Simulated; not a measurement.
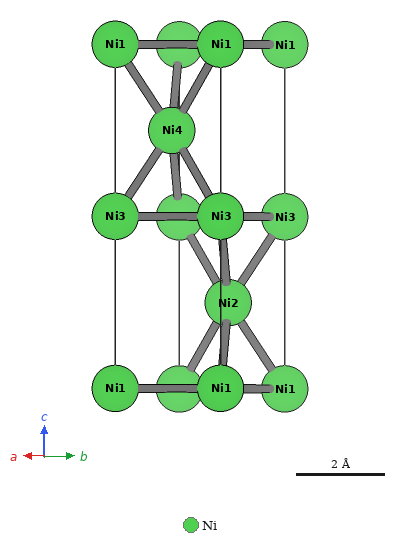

Fig. 1: The structure as given in the input (ball-and-stick view of the cell of the calculation, seen at an oblique angle; atoms are numbered from 1 in the order of the input). An atom can appear more than once, as a periodic image. Near neighbours in the periodic cell (some may lie outside the picture): Ni has 12 Ni at 2.42 to 2.43 Å.

## From Ni to Co

System: Ni (4 atoms in the cell).
Method of run A: DFT PBEsol, scalar-relativistic, plane waves, PAW, spin-polarised.
System of run B: Co (4 atoms in the cell).

On run A: The structure was made by swapping elements on the sites of another compound; it need not be a known phase. On run B: The structure derives from a Materials Project entry. Text and figures count atoms from 1; the logs count them from 0 in places.

**The input, run A**
```yaml
crystal:
  lattice:
    - [2.4291609474, 0.0, 0.0]
    - [-1.2145804737, 2.1037150903, 0.0]
    - [0.0, 0.0, 7.8803328157]
  atoms:
    - { symbol: Ni, position: [0.0, 0.0, 0.0], spin: 2.0 }
    - { symbol: Ni, position: [0.3333333333, 0.6666666667, 0.25], spin: 2.0 }
    - { symbol: Ni, position: [0.0, 0.0, 0.5], spin: 2.0 }
    - { symbol: Ni, position: [0.6666666667, 0.3333333333, 0.75], spin: 2.0 }
basis:
  ecutwfc: 420
kpoints:
  mp_grid: { grid: [12, 12, 2] }
hamiltonian:
  xc: pbesol
scf:
  occupations: { method: gaussian, width: 0.1 }
  lower_state_search: "off"
output:
  forces: true
  stress: true
  eigenvalues: true
  populations: true
magnetization:
  spin_polarized: true
```

Command:
```bash
dft run input.yaml --threads 1 --pin off --max-ram 2560MiB --backend cpu --events-out ev --progress --plain --runs-dir out
```

Hardware: 1 thread of Intel Xeon @ 2.70GHz, 189 GiB of memory available, shared host.

**Output, shortened to warnings, some set-up lines, iterations and results (run A)**
```
Basis set: ecut = 420 eV, 753 PW (Γ), exchange–correlation on 36×36×108 points (8 copies of the dense FFT grid, shifted against one another)
Symmetry: 24 space group operations
k-points: 38 of 288
Initial density: superposition of atomic densities (chi_scale 0.1, normalization cell)
[...]
SCF iter   1: F=—  HF=-23218.713839 eV  |F-HF|=—  |Δ(HF+E_count)|=         —  Δρ=1.39e-1 (↑1.39e-1 ↓1.12e-1)  dr2=2.79e-1  dr2_m=5.74e0  M=3.823 μB ∫|m|=4.164 μB  β_m=0.30  …
SCF iter   2: F=—  HF=-23219.091295 eV  |F-HF|=—  |Δ(HF+E_count)|=   3.77e-1  Δρ=1.07e-1 (↑9.98e-2 ↓1.07e-1)  dr2=2.27e-2  dr2_m=3.92e0  M=3.412 μB ∫|m|=3.808 μB  β_m=0.58  …
SCF iter   3: F=—  HF=-23220.359577 eV  |F-HF|=—  |Δ(HF+E_count)|=    1.27e0  Δρ=5.51e-2 (↑5.51e-2 ↓5.48e-2)  dr2=2.50e0  dr2_m=6.82e-2  M=2.866 μB ∫|m|=3.231 μB  β_m=0.50  …
SCF iter   4: F=—  HF=-23219.925975 eV  |F-HF|=—  |Δ(HF+E_count)|=   4.34e-1  Δρ=6.96e-2 (↑2.41e-2 ↓6.96e-2)  dr2=2.90e0  dr2_m=2.01e-1  M=2.479 μB ∫|m|=2.840 μB  β_m=0.33  …
SCF iter   5: F=—  HF=-23219.805730 eV  |F-HF|=—  |Δ(HF+E_count)|=   1.20e-1  Δρ=9.13e-3 (↑8.07e-3 ↓9.13e-3)  dr2=2.83e-2  dr2_m=1.89e-2  M=2.588 μB ∫|m|=2.935 μB  β_m=0.49  …
SCF iter   6: F=—  HF=-23219.813802 eV  |F-HF|=—  |Δ(HF+E_count)|=   8.07e-3  Δρ=3.08e-3 (↑2.68e-3 ↓3.08e-3)  dr2=3.81e-3  dr2_m=2.01e-3  M=2.762 μB ∫|m|=3.067 μB  β_m=0.71  …
SCF iter   7: F=—  HF=-23219.815270 eV  |F-HF|=—  |Δ(HF+E_count)|=   1.47e-3  Δρ=1.60e-3 (↑1.60e-3 ↓1.31e-3)  dr2=8.62e-4  dr2_m=4.91e-4  M=2.814 μB ∫|m|=3.100 μB  β_m=0.85  …
SCF iter   8: F=—  HF=-23219.815345 eV  |F-HF|=—  |Δ(HF+E_count)|=   7.49e-5  Δρ=5.67e-4 (↑2.23e-4 ↓5.67e-4)  dr2=5.80e-5  dr2_m=4.55e-5  M=2.800 μB ∫|m|=3.078 μB  β_m=0.89  …
SCF iter   9: F=—  HF=-23219.815340 eV  |F-HF|=—  |Δ(HF+E_count)|=   4.84e-6  Δρ=4.04e-5 (↑3.50e-5 ↓4.04e-5)  dr2=6.00e-7  dr2_m=1.46e-7  M=2.803 μB ∫|m|=3.080 μB  β_m=0.85  …
SCF iter  10: F=—  HF=-23219.815340 eV  |F-HF|=—  |Δ(HF+E_count)|=   1.19e-7  Δρ=3.85e-5 (↑1.23e-5 ↓3.85e-5)  dr2=4.78e-7  dr2_m=8.85e-8  M=2.803 μB ∫|m|=3.080 μB  β_m=0.93  …
SCF iter  11: F=—  HF=-23219.815340 eV  |F-HF|=—  |Δ(HF+E_count)|=   1.19e-8  Δρ=2.64e-5 (↑1.07e-5 ↓2.64e-5)  dr2=1.28e-7  dr2_m=1.01e-7  M=2.803 μB ∫|m|=3.080 μB  β_m=0.96  …
SCF iter  12: F=-23219.815340 eV  HF=-23219.815340 eV  |F-HF|=1.89e-8  |Δ(HF+E_count)|=   4.51e-9  Δρ=6.69e-6 (↑2.90e-6 ↓6.69e-6)  dr2=1.94e-8  dr2_m=3.02e-9  M=2.803 μB …
SCF iter  13: F=-23219.815340 eV  HF=-23219.815340 eV  |F-HF|=2.13e-9  |Δ(HF+E_count)|=   1.83e-9  Δρ=2.55e-6 (↑8.79e-7 ↓2.55e-6)  dr2=2.57e-9  dr2_m=4.42e-10  M=2.803 μB …
SCF 1 converged in 13 iterations: F = -23219.815340 eV  dr2 = 2.57e-9
SCF converged after 13 iterations
an eigenvalue changed by more than its tolerance at an iteration that met the thresholds in force, so the SCF went on 1 time: the last check found none over its tolerance
Magnetization: 2.8030 μB (37.4015 up, 34.5985 down)
Absolute magnetization: 3.0832 μB (∫|ρ↑−ρ↓|, with the PAW one-centre terms)
Spin contamination: 0.0232 ħ² per cell (⟨S²⟩ above its minimum at these occupations)
Per-site moments (μB) at R_I (Å): [(0.7288903440018211, 0.9975482305853497), (0.7346316169169318, 0.9975482305853497), (0.7288903440018214, 0.9975482305853495), (0.7346316169169319, 0.9975482305853495)]
Free energy (F): -23219.815340 eV
Harris-Foulkes:  -23219.815340 eV  (|F-HF|=2.13e-9)
Internal energy: -23219.781756 eV  (E = F + TS)
E sigma→0 (E₀):  -23219.798548 eV
Entropy (-TS):   -0.033585 eV (-8.396 meV/atom)
Fermi energy:    19.858347 eV
--- Per-component energies (eV) ---
  E_band       = -1025.271712
  E_kinetic    = 1135.376924
  E_local      = -13225.350778  (includes V_loc(G=0)·N_el)
  E_nonlocal   = 2541.880984
  E_hartree    = 5524.409587
  E_xc         = -341.054544
  E_vxc        = -441.491962  (∫ρ·V_xc dr)
  E_paw        = -6374.955707  (= ΣΔE_a)
  E_vpaw       = -2084.512995  (= ΣTr[D̂ρ^β])
  E_aug_tail   = 0.002213  (compensation charges beyond the density's cutoff)
  E_ewald      = -12480.879590
  E_core_change = 0.789155  (= ΣΔE_core)
  E_smearing   = -0.033585  (= −TS)
  E_closure    = 0.000000  (closes the sum)
  Σ components = -23219.815340   (vs F -23219.815340, Δ=0.00e0)
--- Forces (eV/Å), atoms counted from 1 ---
  atom   1  Ni     0.00000000     0.00000000     0.00000000
  atom   2  Ni    -0.00000000    -0.00000000    -0.00000000
  atom   3  Ni     0.00000000     0.00000000     0.00000000
  atom   4  Ni     0.00000000     0.00000000     0.00000000
  max |Σ_I F_I| component: 1.39e-17 eV/Å
--- Stress (GPa, compression-positive) ---
        7.626088       0.000000      -0.000000
        0.000000       7.626088       0.000000
       -0.000000       0.000000      10.621417
  P = ⅓ Tr σ = 8.6245 GPa (86.245 kbar)
--- Löwdin populations: 4 sites ---
  site symbol       q [e]    m [muB]
     0     Ni     17.7811     0.7234
     1     Ni     17.7765     0.7309
     2     Ni     17.7811     0.7234
     3     Ni     17.7765     0.7309
  spilling = 0.012288 (of n_electrons = 72.000000)
```

The input of run B differs as follows (lines with − go, lines with + come):
```diff
-    - [2.4291609474, 0.0, 0.0]
-    - [-1.2145804737, 2.1037150903, 0.0]
-    - [0.0, 0.0, 7.8803328157]
+    - [2.4705617809, 0.0, 0.0]
+    - [-1.2352808905, 2.1395692639, 0.0]
+    - [0.0, 0.0, 8.0882338]
-    - { symbol: Ni, position: [0.0, 0.0, 0.0], spin: 2.0 }
-    - { symbol: Ni, position: [0.3333333333, 0.6666666667, 0.25], spin: 2.0 }
-    - { symbol: Ni, position: [0.0, 0.0, 0.5], spin: 2.0 }
-    - { symbol: Ni, position: [0.6666666667, 0.3333333333, 0.75], spin: 2.0 }
+    - { symbol: Co, position: [0.0, 0.0, 0.0], spin: 3.0 }
+    - { symbol: Co, position: [0.33333333, 0.66666667, 0.25], spin: 3.0 }
+    - { symbol: Co, position: [0.0, 0.0, 0.5], spin: 3.0 }
+    - { symbol: Co, position: [0.66666667, 0.33333333, 0.75], spin: 3.0 }
```

What does this change do to the results?

The total energies belong to different systems, so their difference says nothing on which is more stable or more accurate. The net moment of the cell goes from 2.80 to 6.79 μB. The pressure goes from 8.62 to −4.80 GPa. The volume per atom goes from 10.07 to 10.69 Å³. The SCF takes 12 iterations against 13. The plane waves at Γ go from 753 to 813.

**Output, shortened to warnings, some set-up lines, iterations and results (run B)**
```
Basis set: ecut = 420 eV, 813 PW (Γ), exchange–correlation on 36×36×120 points (8 copies of the dense FFT grid, shifted against one another)
Symmetry: 24 space group operations
k-points: 38 of 288
Initial density: superposition of atomic densities (chi_scale 0.1, normalization cell)
[...]
SCF iter   1: F=—  HF=-20371.118439 eV  |F-HF|=—  |Δ(HF+E_count)|=         —  Δρ=1.43e-1 (↑1.43e-1 ↓7.60e-2)  dr2=1.48e0  dr2_m=4.54e0  M=7.563 μB ∫|m|=7.922 μB  β_m=0.30  …
SCF iter   2: F=—  HF=-20371.335671 eV  |F-HF|=—  |Δ(HF+E_count)|=   2.17e-1  Δρ=9.44e-2 (↑9.44e-2 ↓7.40e-2)  dr2=1.76e-1  dr2_m=2.75e0  M=7.256 μB ∫|m|=7.697 μB  β_m=0.65  …
SCF iter   3: F=—  HF=-20372.143658 eV  |F-HF|=—  |Δ(HF+E_count)|=   8.08e-1  Δρ=4.02e-2 (↑4.02e-2 ↓2.11e-2)  dr2=7.49e-1  dr2_m=5.62e-2  M=6.865 μB ∫|m|=7.391 μB  β_m=0.57  …
SCF iter   4: F=—  HF=-20371.931489 eV  |F-HF|=—  |Δ(HF+E_count)|=   2.12e-1  Δρ=3.02e-2 (↑9.93e-3 ↓3.02e-2)  dr2=5.29e-1  dr2_m=5.20e-2  M=6.745 μB ∫|m|=7.288 μB  β_m=0.45  …
SCF iter   5: F=—  HF=-20371.912817 eV  |F-HF|=—  |Δ(HF+E_count)|=   1.87e-2  Δρ=8.97e-3 (↑6.00e-3 ↓8.97e-3)  dr2=5.56e-2  dr2_m=4.68e-3  M=6.750 μB ∫|m|=7.293 μB  β_m=0.51  …
SCF iter   6: F=—  HF=-20371.909329 eV  |F-HF|=—  |Δ(HF+E_count)|=   3.49e-3  Δρ=3.40e-3 (↑7.70e-4 ↓3.40e-3)  dr2=5.57e-3  dr2_m=8.56e-4  M=6.790 μB ∫|m|=7.315 μB  β_m=0.70  …
SCF iter   7: F=—  HF=-20371.908807 eV  |F-HF|=—  |Δ(HF+E_count)|=   5.23e-4  Δρ=7.15e-4 (↑7.15e-4 ↓4.12e-4)  dr2=1.34e-4  dr2_m=6.12e-5  M=6.789 μB ∫|m|=7.309 μB  β_m=0.85  …
SCF iter   8: F=—  HF=-20371.908861 eV  |F-HF|=—  |Δ(HF+E_count)|=   5.44e-5  Δρ=2.20e-4 (↑1.47e-4 ↓2.20e-4)  dr2=2.54e-5  dr2_m=2.55e-6  M=6.786 μB ∫|m|=7.305 μB  β_m=0.90  …
SCF iter   9: F=—  HF=-20371.908872 eV  |F-HF|=—  |Δ(HF+E_count)|=   1.11e-5  Δρ=2.55e-4 (↑8.76e-5 ↓2.55e-4)  dr2=3.92e-5  dr2_m=4.16e-6  M=6.786 μB ∫|m|=7.305 μB  β_m=0.90  …
SCF iter  10: F=—  HF=-20371.908871 eV  |F-HF|=—  |Δ(HF+E_count)|=   1.31e-6  Δρ=8.78e-6 (↑8.78e-6 ↓7.02e-6)  dr2=6.39e-8  dr2_m=5.51e-9  M=6.786 μB ∫|m|=7.305 μB  β_m=0.95  …
SCF iter  11: F=—  HF=-20371.908871 eV  |F-HF|=—  |Δ(HF+E_count)|=   1.22e-7  Δρ=8.10e-5 (↑1.74e-5 ↓8.10e-5)  dr2=3.69e-6  dr2_m=4.07e-7  M=6.786 μB ∫|m|=7.305 μB  β_m=0.95  …
SCF iter  12: F=-20371.908871 eV  HF=-20371.908871 eV  |F-HF|=2.55e-8  |Δ(HF+E_count)|=   1.28e-7  Δρ=8.20e-6 (↑1.30e-6 ↓8.20e-6)  dr2=3.31e-8  dr2_m=5.02e-9  M=6.786 μB …
SCF 1 converged in 12 iterations: F = -20371.908871 eV  dr2 = 3.31e-8
SCF converged after 12 iterations
Magnetization: 6.7861 μB (37.3931 up, 30.6069 down)
Absolute magnetization: 7.3067 μB (∫|ρ↑−ρ↓|, with the PAW one-centre terms)
Spin contamination: 0.0945 ħ² per cell (⟨S²⟩ above its minimum at these occupations)
Per-site moments (μB) at R_I (Å): [(1.7485203412137433, 1.0191067346264122), (1.7646953346782017, 1.0191067346264122), (1.748520341213744, 1.0191067346264122), (1.7646953346782022, 1.0191067346264122)]
Free energy (F): -20371.908871 eV
Harris-Foulkes:  -20371.908871 eV  (|F-HF|=2.55e-8)
Internal energy: -20371.888586 eV  (E = F + TS)
E sigma→0 (E₀):  -20371.898729 eV
Entropy (-TS):   -0.020285 eV (-5.071 meV/atom)
Fermi energy:    18.910920 eV
--- Per-component energies (eV) ---
  E_band       = -960.756402
  E_kinetic    = 1815.999540
  E_local      = -11239.846370  (includes V_loc(G=0)·N_el)
  E_nonlocal   = 1822.132366
  E_hartree    = 4703.125928
  E_xc         = -631.472208
  E_vxc        = -818.669656  (∫ρ·V_xc dr)
  E_paw        = -5929.720570  (= ΣΔE_a)
  E_vpaw       = -1946.625368  (= ΣTr[D̂ρ^β])
  E_aug_tail   = 0.000253  (compensation charges beyond the density's cutoff)
  E_ewald      = -10912.861201
  E_core_change = 0.753677  (= ΣΔE_core)
  E_smearing   = -0.020285  (= −TS)
  E_closure    = 0.000000  (closes the sum)
  Σ components = -20371.908871   (vs F -20371.908871, Δ=0.00e0)
--- Forces (eV/Å), atoms counted from 1 ---
  atom   1  Co     0.00000000     0.00000000     0.00000000
  atom   2  Co    -0.00000000    -0.00000000     0.00000000
  atom   3  Co     0.00000000     0.00000000     0.00000000
  atom   4  Co     0.00000000     0.00000000     0.00000000
  max |Σ_I F_I| component: 9.25e-18 eV/Å
--- Stress (GPa, compression-positive) ---
       -3.519143       0.000000       0.000000
        0.000000      -3.519143       0.000000
        0.000000       0.000000      -7.368108
  P = ⅓ Tr σ = -4.8021 GPa (-48.021 kbar)
--- Löwdin populations: 4 sites ---
  site symbol       q [e]    m [muB]
     0     Co     16.7799     1.7499
     1     Co     16.7747     1.7614
     2     Co     16.7799     1.7499
     3     Co     16.7747     1.7614
  spilling = 0.013100 (of n_electrons = 68.000000)
```

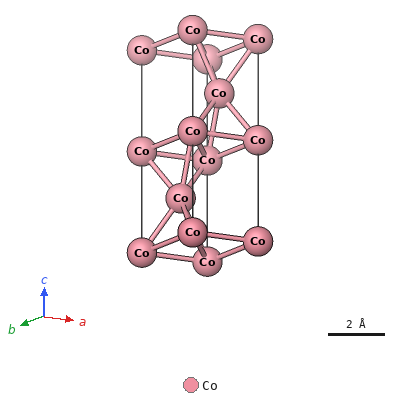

Fig. 2: The input structure of run B (ball-and-stick view of the cell of the calculation, seen at an oblique angle). An atom can appear more than once, as a periodic image.

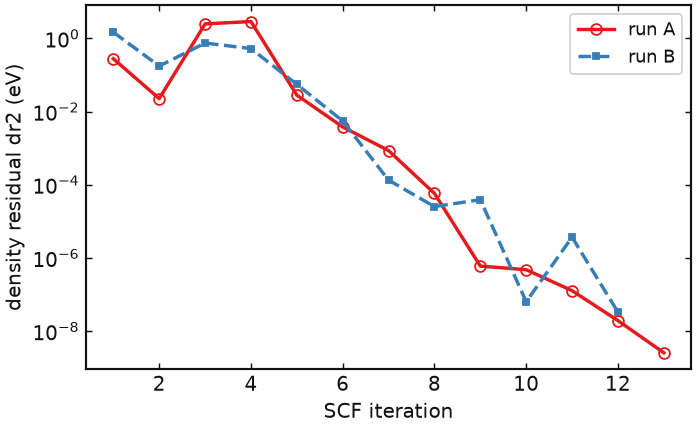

Fig. 3: Convergence of the two runs: density residual dr2 against the SCF iteration. Run A takes 13 iterations in all, and run B takes 12.

**The two runs side by side**

```csv
quantity,run A,run B
outcome,converged,converged
free energy per atom (eV),−5804.9538,−5092.9772
"energy per atom, smearing taken to zero (eV)",−5804.9496,−5092.9747
gap on the mesh (eV),0.00,0.00
net moment of the cell (μB),2.80,6.79
absolute moment of the cell (μB),3.08,7.31
pressure (GPa),8.62,−4.80
volume per atom (Å³),10.07,10.69
largest force (eV/Å),0.000,0.000
SCF iterations,13,12
irreducible k-points,38,38
plane waves at Γ,753,813
wall time (shared host),14 s,12 s
```

For run A: The cell is under a pressure of 8.6 GPa at this level, so it is not at its equilibrium volume.
